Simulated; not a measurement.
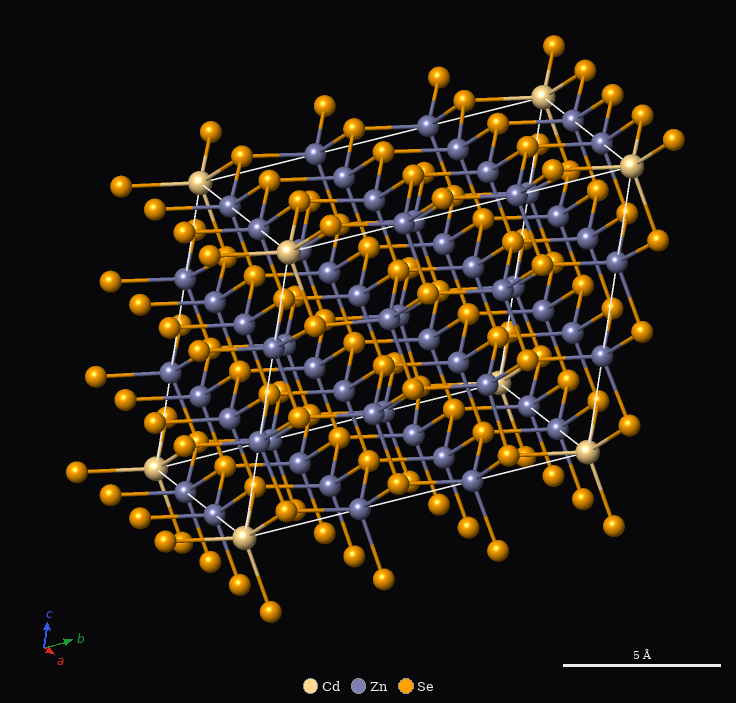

This ball-and-stick model is shown slightly off an axis. The outline marks the simulation cell. Some neighbours outside the box are added.

Bond cut-offs: Cd–Se up to 3.27 Å, Se–Zn up to 3.09 Å (cut-off distances).

The composition is Zn₂₆CdSe₂₇.

Question: What lies around Zn?

Answer: Each Zn has four Se in a tetrahedral arrangement at about 2.4 Å.

Question: What is the coordination of Cd?

Answer: Four Se in a tetrahedral arrangement at about 2.6 Å.

Question: Does the bonding give isolated units, chains, sheets or a framework?

Answer: The bonds build a three-dimensional framework.

It goes back to a structure as deposited in the Crystallography Open Database, repeated into a supercell with a point defect put in. The atoms were relaxed in a fixed cell with DFT, PBE, plane-wave PAW, scalar-relativistic, frozen cores.

Timing: the run behind this (54 atoms in its input) took 4.3 min on 4 threads of Intel Xeon Platinum 8488C (Sapphire Rapids), with a peak memory of 5.6 GiB. The host was shared, and the program was a development build.
